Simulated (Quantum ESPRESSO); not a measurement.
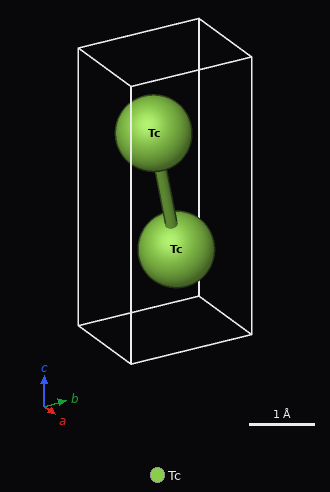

*The structure as given in the input (ball-and-stick view of the cell of the calculation, seen slightly off an axis). An atom can appear more than once, as a periodic image.*

# Electronic-structure run of Tc (part 1 of 2)

System: Tc (2 atoms in the cell).
Method: Kohn-Sham DFT of a periodic cell, PBE, SSSP 1.3 efficiency PBE, no spin polarisation (Quantum ESPRESSO 7.5).

The structure derives from an entry of the Crystallography Open Database.

### Input
```
&CONTROL
  calculation = 'scf'
  prefix = 'pwscf'
  outdir = './tmp'
  pseudo_dir = './pseudo'
  tprnfor = .true.
  tstress = .true.
  disk_io = 'low'
/
&SYSTEM
  ibrav = 0
  celldm(1) = 8
  nat = 2
  ntyp = 1
  ecutwfc = 60
  nbnd = 22
  occupations = 'smearing'
  smearing = 'fd'
  degauss = 0.00367493
/
&ELECTRONS
  conv_thr = 4d-10
  electron_maxstep = 120
  mixing_beta = 0.5
/
ATOMIC_SPECIES
Tc    97.9072 Tc_ONCV_PBE-1.0.oncvpsp.upf
CELL_PARAMETERS alat
  0.6472311976843   0.0000000000000   0.0000000000000
 -0.3236155988422   0.5605186593237   0.0000000000000
  0.0000000000000   0.0000000000000   1.0388769370130
ATOMIC_POSITIONS crystal
Tc     0.6666666667    0.3333333333    0.7500000000
Tc     0.3333333333    0.6666666667    0.2500000000
K_POINTS automatic
11 11 6 0 0 0
```

### File bands.in
```
&CONTROL
  calculation = 'bands'
  prefix = 'pwscf'
  outdir = './tmp'
  pseudo_dir = './pseudo'
  disk_io = 'low'
  verbosity = 'high'
/
&SYSTEM
  ibrav = 0
  celldm(1) = 8
  nat = 2
  ntyp = 1
  ecutwfc = 60
  nbnd = 22
  occupations = 'smearing'
  smearing = 'fd'
  degauss = 0.00367493
/
&ELECTRONS
  conv_thr = 1d-08
  electron_maxstep = 120
  mixing_beta = 0.5
  diago_full_acc = .true.
  startingwfc = 'random'
/
ATOMIC_SPECIES
Tc    97.9072 Tc_ONCV_PBE-1.0.oncvpsp.upf
CELL_PARAMETERS alat
  0.6472311976843   0.0000000000000   0.0000000000000
 -0.3236155988422   0.5605186593237   0.0000000000000
  0.0000000000000   0.0000000000000   1.0388769370130
ATOMIC_POSITIONS crystal
Tc     0.6666666667    0.3333333333    0.7500000000
Tc     0.3333333333    0.6666666667    0.2500000000
K_POINTS crystal
60
 0.0000000000  0.0000000000  0.0000000000 1
 0.0714285714  0.0000000000  0.0000000000 1
 0.1428571429  0.0000000000  0.0000000000 1
 0.2142857143  0.0000000000  0.0000000000 1
 0.2857142857  0.0000000000  0.0000000000 1
 0.3571428571  0.0000000000  0.0000000000 1
 0.4285714286  0.0000000000  0.0000000000 1
 0.5000000000  0.0000000000  0.0000000000 1
 0.4583333333  0.0833333333  0.0000000000 1
 0.4166666667  0.1666666667  0.0000000000 1
 0.3750000000  0.2500000000  0.0000000000 1
 0.3333333333  0.3333333333  0.0000000000 1
 0.2962962963  0.2962962963  0.0000000000 1
 0.2592592593  0.2592592593  0.0000000000 1
 0.2222222222  0.2222222222  0.0000000000 1
 0.1851851852  0.1851851852  0.0000000000 1
 0.1481481481  0.1481481481  0.0000000000 1
 0.1111111111  0.1111111111  0.0000000000 1
 0.0740740741  0.0740740741  0.0000000000 1
 0.0370370370  0.0370370370  0.0000000000 1
 0.0000000000  0.0000000000  0.0000000000 1
 0.0000000000  0.0000000000  0.1250000000 1
 0.0000000000  0.0000000000  0.2500000000 1
 0.0000000000  0.0000000000  0.3750000000 1
 0.0000000000  0.0000000000  0.5000000000 1
 0.0625000000  0.0000000000  0.5000000000 1
 0.1250000000  0.0000000000  0.5000000000 1
 0.1875000000  0.0000000000  0.5000000000 1
 0.2500000000  0.0000000000  0.5000000000 1
 0.3125000000  0.0000000000  0.5000000000 1
 0.3750000000  0.0000000000  0.5000000000 1
 0.4375000000  0.0000000000  0.5000000000 1
 0.5000000000  0.0000000000  0.5000000000 1
 0.4666666667  0.0666666667  0.5000000000 1
 0.4333333333  0.1333333333  0.5000000000 1
 0.4000000000  0.2000000000  0.5000000000 1
 0.3666666667  0.2666666667  0.5000000000 1
 0.3333333333  0.3333333333  0.5000000000 1
 0.3030303030  0.3030303030  0.5000000000 1
 0.2727272727  0.2727272727  0.5000000000 1
 0.2424242424  0.2424242424  0.5000000000 1
 0.2121212121  0.2121212121  0.5000000000 1
 0.1818181818  0.1818181818  0.5000000000 1
 0.1515151515  0.1515151515  0.5000000000 1
 0.1212121212  0.1212121212  0.5000000000 1
 0.0909090909  0.0909090909  0.5000000000 1
 0.0606060606  0.0606060606  0.5000000000 1
 0.0303030303  0.0303030303  0.5000000000 1
 0.0000000000  0.0000000000  0.5000000000 1
 0.5000000000  0.0000000000  0.5000000000 1
 0.5000000000  0.0000000000  0.4000000000 1
 0.5000000000  0.0000000000  0.3000000000 1
 0.5000000000  0.0000000000  0.2000000000 1
 0.5000000000  0.0000000000  0.1000000000 1
 0.5000000000  0.0000000000  0.0000000000 1
 0.3333333333  0.3333333333  0.0000000000 1
 0.3333333333  0.3333333333  0.1250000000 1
 0.3333333333  0.3333333333  0.2500000000 1
 0.3333333333  0.3333333333  0.3750000000 1
 0.3333333333  0.3333333333  0.5000000000 1
```

Command:
```bash
OMP_NUM_THREADS=1 pw.x -in pw.in > pw.out
OMP_NUM_THREADS=1 pw.x -in bands.in > bands.out
```

### Log
```
This program is part of the open-source Quantum ESPRESSO suite
     for quantum simulation of materials; please cite
         "P. Giannozzi et al., J. Phys.:Condens. Matter 21 395502 (2009);
         "P. Giannozzi et al., J. Phys.:Condens. Matter 29 465901 (2017);
         "P. Giannozzi et al., J. Chem. Phys. 152 154105 (2020);
          URL
     in publications or presentations arising from this work. More details at

     Message from routine setup:
     using ibrav=0 with symmetry is DISCOURAGED, use correct ibrav instead

     G-vector sticks info
     --------------------
     sticks:   dense  smooth     PW     G-vecs:    dense   smooth      PW
     Sum         439     439    139                12107    12107    2069

     Using Slab Decomposition

     bravais-lattice index     =            0
     lattice parameter (alat)  =       8.0000  a.u.
     unit-cell volume          =     192.9672 (a.u.)^3
     number of atoms/cell      =            2
     number of atomic types    =            1
     number of electrons       =        30.00
     number of Kohn-Sham states=           22
     kinetic-energy cutoff     =      60.0000  Ry
     charge density cutoff     =     240.0000  Ry
     scf convergence threshold =      4.0E-10
     mixing beta               =       0.5000
     number of iterations used =            8  plain     mixing
     Exchange-correlation= PBE
                           (   1   4   3   4   0   0   0)

     celldm(1)=   8.000000  celldm(2)=   0.000000  celldm(3)=   0.000000
     celldm(4)=   0.000000  celldm(5)=   0.000000  celldm(6)=   0.000000

     crystal axes: (cart. coord. in units of alat)
               a(1) = (   0.647231   0.000000   0.000000 )
               a(2) = (  -0.323616   0.560519   0.000000 )
               a(3) = (   0.000000   0.000000   1.038877 )

     reciprocal axes: (cart. coord. in units 2 pi/alat)
               b(1) = (  1.545043  0.892031 -0.000000 )
               b(2) = (  0.000000  1.784062  0.000000 )
               b(3) = (  0.000000 -0.000000  0.962578 )

     PseudoPot. # 1 for Tc read from file:
     Tc_ONCV_PBE-1.0.oncvpsp.upf
     Pseudo is Norm-conserving, Zval = 15.0
     Generated using ONCVPSP code by D. R. Hamann
     Using radial grid of 1492 points,  6 beta functions with:
                l(1) =   0
                l(2) =   0
                l(3) =   1
                l(4) =   1
                l(5) =   2
                l(6) =   2

     atomic species   valence    mass     pseudopotential
     Tc               15.00    97.90720     Tc( 1.00)

     24 Sym. Ops., with inversion, found (12 have fractional translation)

   Cartesian axes

     site n.     atom                  positions (alat units)
         1        Tc     tau(   1) = (   0.3236156   0.1868396   0.7791577  )
         2        Tc     tau(   2) = (  -0.0000000   0.3736791   0.2597192  )

     number of k points=    64  Fermi-Dirac smearing, width (Ry)=  0.0037
                       cart. coord. in units 2pi/alat
        k(    1) = (   0.0000000   0.0000000   0.0000000), wk =   0.0027548
        k(    2) = (   0.0000000   0.0000000   0.1604297), wk =   0.0055096
        k(    3) = (   0.0000000   0.0000000   0.3208593), wk =   0.0055096
        k(    4) = (   0.0000000   0.0000000  -0.4812890), wk =   0.0027548
        k(    5) = (   0.0000000   0.1621874   0.0000000), wk =   0.0165289
        k(    6) = (   0.0000000   0.1621874   0.1604297), wk =   0.0330579
        k(    7) = (   0.0000000   0.1621874   0.3208593), wk =   0.0330579
        k(    8) = (   0.0000000   0.1621874  -0.4812890), wk =   0.0165289
        k(    9) = (   0.0000000   0.3243749   0.0000000), wk =   0.0165289
        k(   10) = (   0.0000000   0.3243749   0.1604297), wk =   0.0330579
        k(   11) = (   0.0000000   0.3243749   0.3208593), wk =   0.0330579
        k(   12) = (   0.0000000   0.3243749  -0.4812890), wk =   0.0165289
        k(   13) = (   0.0000000   0.4865623   0.0000000), wk =   0.0165289
        k(   14) = (   0.0000000   0.4865623   0.1604297), wk =   0.0330579
        k(   15) = (   0.0000000   0.4865623   0.3208593), wk =   0.0330579
        k(   16) = (   0.0000000   0.4865623  -0.4812890), wk =   0.0165289
        k(   17) = (   0.0000000   0.6487498   0.0000000), wk =   0.0165289
        k(   18) = (   0.0000000   0.6487498   0.1604297), wk =   0.0330579
        k(   19) = (   0.0000000   0.6487498   0.3208593), wk =   0.0330579
        k(   20) = (   0.0000000   0.6487498  -0.4812890), wk =   0.0165289
        k(   21) = (   0.0000000   0.8109372   0.0000000), wk =   0.0165289
        k(   22) = (   0.0000000   0.8109372   0.1604297), wk =   0.0330579
        k(   23) = (   0.0000000   0.8109372   0.3208593), wk =   0.0330579
        k(   24) = (   0.0000000   0.8109372  -0.4812890), wk =   0.0165289
        k(   25) = (   0.1404585   0.2432812   0.0000000), wk =   0.0165289
        k(   26) = (   0.1404585   0.2432812   0.1604297), wk =   0.0330579
        k(   27) = (   0.1404585   0.2432812   0.3208593), wk =   0.0330579
        k(   28) = (   0.1404585   0.2432812  -0.4812890), wk =   0.0165289
        k(   29) = (   0.1404585   0.4054686   0.0000000), wk =   0.0330579
        k(   30) = (   0.1404585   0.4054686   0.1604297), wk =   0.0661157
        k(   31) = (   0.1404585   0.4054686   0.3208593), wk =   0.0661157
        k(   32) = (   0.1404585   0.4054686  -0.4812890), wk =   0.0330579
        k(   33) = (   0.1404585   0.5676561   0.0000000), wk =   0.0330579
        k(   34) = (   0.1404585   0.5676561   0.1604297), wk =   0.0661157
        k(   35) = (   0.1404585   0.5676561   0.3208593), wk =   0.0661157
        k(   36) = (   0.1404585   0.5676561  -0.4812890), wk =   0.0330579
        k(   37) = (   0.1404585   0.7298435   0.0000000), wk =   0.0330579
        k(   38) = (   0.1404585   0.7298435   0.1604297), wk =   0.0661157
        k(   39) = (   0.1404585   0.7298435   0.3208593), wk =   0.0661157
        k(   40) = (   0.1404585   0.7298435  -0.4812890), wk =   0.0330579
        k(   41) = (   0.1404585   0.8920310   0.0000000), wk =   0.0165289
        k(   42) = (   0.1404585   0.8920310   0.1604297), wk =   0.0330579
        k(   43) = (   0.1404585   0.8920310   0.3208593), wk =   0.0330579
        k(   44) = (   0.1404585   0.8920310  -0.4812890), wk =   0.0165289
        k(   45) = (   0.2809169   0.4865623   0.0000000), wk =   0.0165289
        k(   46) = (   0.2809169   0.4865623   0.1604297), wk =   0.0330579
        k(   47) = (   0.2809169   0.4865623   0.3208593), wk =   0.0330579
        k(   48) = (   0.2809169   0.4865623  -0.4812890), wk =   0.0165289
        k(   49) = (   0.2809169   0.6487498   0.0000000), wk =   0.0330579
        k(   50) = (   0.2809169   0.6487498   0.1604297), wk =   0.0661157
        k(   51) = (   0.2809169   0.6487498   0.3208593), wk =   0.0661157
        k(   52) = (   0.2809169   0.6487498  -0.4812890), wk =   0.0330579
        k(   53) = (   0.2809169   0.8109372   0.0000000), wk =   0.0330579
        k(   54) = (   0.2809169   0.8109372   0.1604297), wk =   0.0661157
        k(   55) = (   0.2809169   0.8109372   0.3208593), wk =   0.0661157
        k(   56) = (   0.2809169   0.8109372  -0.4812890), wk =   0.0330579
        k(   57) = (   0.4213754   0.7298435   0.0000000), wk =   0.0165289
        k(   58) = (   0.4213754   0.7298435   0.1604297), wk =   0.0330579
        k(   59) = (   0.4213754   0.7298435   0.3208593), wk =   0.0330579
        k(   60) = (   0.4213754   0.7298435  -0.4812890), wk =   0.0165289
        k(   61) = (   0.4213754   0.8920310   0.0000000), wk =   0.0165289
        k(   62) = (   0.4213754   0.8920310   0.1604297), wk =   0.0330579
        k(   63) = (   0.4213754   0.8920310   0.3208593), wk =   0.0330579
        k(   64) = (   0.4213754   0.8920310  -0.4812890), wk =   0.0165289

     Dense  grid:    12107 G-vectors     FFT dimensions: (  25,  25,  48)

     Initial potential from superposition of free atoms

     starting charge      29.9986, renormalised to      30.0000
     Starting wfcs are   20 randomized atomic wfcs +    2 random wfcs

     Self-consistent Calculation

     iteration #  1     ecut=    60.00 Ry     beta= 0.50
     Davidson diagonalization with overlap
     ethr =  1.00E-02,  avg # of iterations =  3.4

     Threshold (ethr) on eigenvalues was too large:
     Diagonalizing with lowered threshold

     Davidson diagonalization with overlap
     ethr =  1.59E-04,  avg # of iterations =  2.0

     total energy              =    -322.50010981 Ry
     estimated scf accuracy    <       0.05210782 Ry

     iteration #  2     ecut=    60.00 Ry     beta= 0.50
     Davidson diagonalization with overlap
     ethr =  1.74E-04,  avg # of iterations =  2.0

     total energy              =    -322.50872053 Ry
     estimated scf accuracy    <       0.00085282 Ry

     iteration #  3     ecut=    60.00 Ry     beta= 0.50
     Davidson diagonalization with overlap
     ethr =  2.84E-06,  avg # of iterations =  3.5

     total energy              =    -322.50881351 Ry
     estimated scf accuracy    <       0.00014325 Ry

     iteration #  4     ecut=    60.00 Ry     beta= 0.50
     Davidson diagonalization with overlap
     ethr =  4.78E-07,  avg # of iterations =  1.3

     total energy              =    -322.50882151 Ry
     estimated scf accuracy    <       0.00000534 Ry

     iteration #  5     ecut=    60.00 Ry     beta= 0.50
     Davidson diagonalization with overlap
     ethr =  1.78E-08,  avg # of iterations =  2.0

     total energy              =    -322.50882264 Ry
     estimated scf accuracy    <       0.00000044 Ry

     iteration #  6     ecut=    60.00 Ry     beta= 0.50
     Davidson diagonalization with overlap
     ethr =  1.48E-09,  avg # of iterations =  2.0

     total energy              =    -322.50882272 Ry
     estimated scf accuracy    <          5.1E-09 Ry

     iteration #  7     ecut=    60.00 Ry     beta= 0.50
     Davidson diagonalization with overlap
     ethr =  1.69E-11,  avg # of iterations =  2.0

     total energy              =    -322.50882272 Ry
     estimated scf accuracy    <          1.0E-09 Ry

     iteration #  8     ecut=    60.00 Ry     beta= 0.50
     Davidson diagonalization with overlap
     ethr =  3.48E-12,  avg # of iterations =  2.0

     End of self-consistent calculation

          k = 0.0000 0.0000 0.0000 (  1485 PWs)   bands (ev):

   -44.0687 -43.8281 -16.6943 -15.5900 -15.5900 -15.4041 -15.4041 -15.3611
    15.4354  17.3068  21.1805  21.1805  21.2421  21.8975  21.8975  22.6170
    22.6170  24.4192  25.2749  25.2749  33.8287  37.3609

          k = 0.0000 0.0000 0.1604 (  1503 PWs)   bands (ev):

   -44.0529 -43.8445 -16.6096 -15.5777 -15.5777 -15.4555 -15.4167 -15.4167
    15.7375  17.3972  21.0484  21.0484  21.0866  21.7240  21.7240  23.0013
    23.0013  23.5727  25.2816  25.2816  34.9770  36.8530

          k = 0.0000 0.0000 0.3209 (  1520 PWs)   bands (ev):

   -44.0095 -43.8892 -16.3751 -15.7095 -15.5439 -15.5439 -15.4509 -15.4509
    16.5294  17.5548  20.7768  20.9390  20.9390  21.3590  21.3590  21.9567
    23.7968  23.7968  25.1224  25.1224  36.5775  37.2877

          k = 0.0000 0.0000-0.4813 (  1520 PWs)   bands (ev):

   -43.9496 -43.9496 -16.0471 -16.0471 -15.4975 -15.4975 -15.4975 -15.4975
    17.3491  17.3491  20.8535  20.8535  21.0493  21.0493  21.0493  21.0493
    24.5973  24.5973  24.5973  24.5973  36.9962  36.9962

          k = 0.0000 0.1622 0.0000 (  1513 PWs)   bands (ev):

   -44.0536 -43.8214 -16.6608 -15.6659 -15.6146 -15.4821 -15.4148 -15.3752
    15.7431  17.5556  20.6554  21.4479  21.6492  21.7808  22.1462  22.1857
    22.4127  23.1655  25.4004  27.0255  33.7818  37.9481

          k = 0.0000 0.1622 0.1604 (  1515 PWs)   bands (ev):

   -44.0383 -43.8373 -16.5819 -15.6508 -15.6014 -15.5383 -15.4283 -15.4217
    16.0329  17.6576  20.6669  21.2364  21.2719  21.3894  21.9551  22.6060
    22.8675  23.0899  25.3749  26.4689  34.9579  37.4401

          k = 0.0000 0.1622 0.3209 (  1523 PWs)   bands (ev):

   -43.9964 -43.8803 -16.3639 -15.7526 -15.6074 -15.5651 -15.4859 -15.4652
    16.8017  17.8458  20.6234  20.7245  20.8070  21.1468  21.5840  21.9825
    23.7082  23.8278  25.1442  25.6229  37.1369  37.2247

          k = 0.0000 0.1622-0.4813 (  1526 PWs)   bands (ev):

   -43.9386 -43.9386 -16.0604 -16.0604 -15.5488 -15.5488 -15.5153 -15.5153
    17.6354  17.6354  20.3127  20.3127  21.2134  21.2134  21.2647  21.2647
    24.5525  24.5525  24.7707  24.7707  37.4293  37.4293

          k = 0.0000 0.3244 0.0000 (  1517 PWs)   bands (ev):

   -44.0118 -43.8043 -16.5656 -15.8691 -15.6858 -15.6782 -15.4454 -15.4183
    16.5626  18.0924  20.1055  20.8137  21.3602  21.9515  22.2169  22.4036
    22.5329  22.8559  25.6488  29.2792  33.5990  38.8498

          k = 0.0000 0.3244 0.1604 (  1524 PWs)   bands (ev):

   -43.9981 -43.8184 -16.5074 -15.8441 -15.7403 -15.6628 -15.4612 -15.4521
    16.7935  18.2271  20.1670  20.4657  21.0915  21.7041  22.1244  22.5357
    22.8785  23.1241  25.5534  28.2418  34.8957  38.6133

          k = 0.0000 0.3244 0.3209 (  1532 PWs)   bands (ev):

   -43.9606 -43.8568 -16.3475 -15.9103 -15.7566 -15.6207 -15.5395 -15.5043
    17.4197  18.5151  19.7542  20.3114  20.6148  21.6397  21.7662  22.2130
    23.6268  24.0240  25.1794  26.6405  37.0154  38.3719

          k = 0.0000 0.3244-0.4813 (  1534 PWs)   bands (ev):
```

The PBE band structure behind this (2 atoms in its input) took 25 s (wall time) on one thread of AMD EPYC 7B13 (Zen 3). The host was shared with other jobs, which can slow a run.
